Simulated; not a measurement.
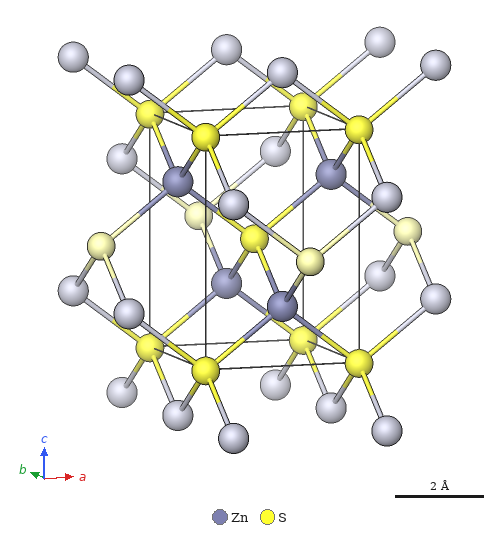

View slightly off an axis, drawn as a ball-and-stick model. The parallelepiped is the conventional unit cell. Periodic images bonded to atoms of the box are shown as well, in fainter colours.

ZnS, space group Imm2 (No. 44), a = 3.701 Å, b = 3.919 Å, c = 5.388 Å, α = 90.00°, β = 90.00°, γ = 90.00°. It goes back to a structure based on an entry of the Crystallography Open Database. The cell was then strained or its atoms displaced on purpose. It was run through an electronic-structure code as a DFT input.

This one geometry was computed with an electronic-structure code (DFT, plane waves, PAW) at three levels of theory: HSE06, r2SCAN and PBE. It was relaxed with r2SCAN and then strained.

Which level gives the highest pressure at this volume, and what does that say about its equilibrium volume?

Answer. Highest: PBE (2.3 GPa), which points to the largest equilibrium volume. Lowest, with the smallest volume: r2SCAN (0.1 GPa). Levels within 0.5 GPa of each other can't be told apart.

How does the band gap change with the level of theory?

Answer. PBE: a gap of 1.94 eV, direct; r2SCAN: a gap of 2.49 eV, direct; HSE06: a gap of 3.16 eV, direct.

Collect the results in a table.

Answer.
| level | cutoff (eV) | k-mesh of the run's cell | gap (eV) | pressure (GPa) |
| --- | --- | --- | --- | --- |
| HSE06 | 420 | 6×6×6 | 3.16 | 1.6 |
| r2SCAN | 500 | 8×8×8 | 2.49 | 0.1 |
| PBE | 420 | 8×8×8 | 1.94 | 2.3 |

Gaps are taken on the k-mesh, the band path or extra points of each run.

Wall times with 2 atoms in the input: PBE single point, 3.1 s; r2SCAN single point, 6.6 s; HSE06 single point, 77 s. They ran on 4 threads of Intel Xeon at 2.5 GHz (Skylake/Cascade Lake). Launch command: `dft run input.yaml --threads 4 --pin off --max-ram 5529MiB --backend cpu --events-out ev --progress --plain --runs-dir out`. This isn't a like-for-like benchmark. The hosts were shared, and the program was a development build.
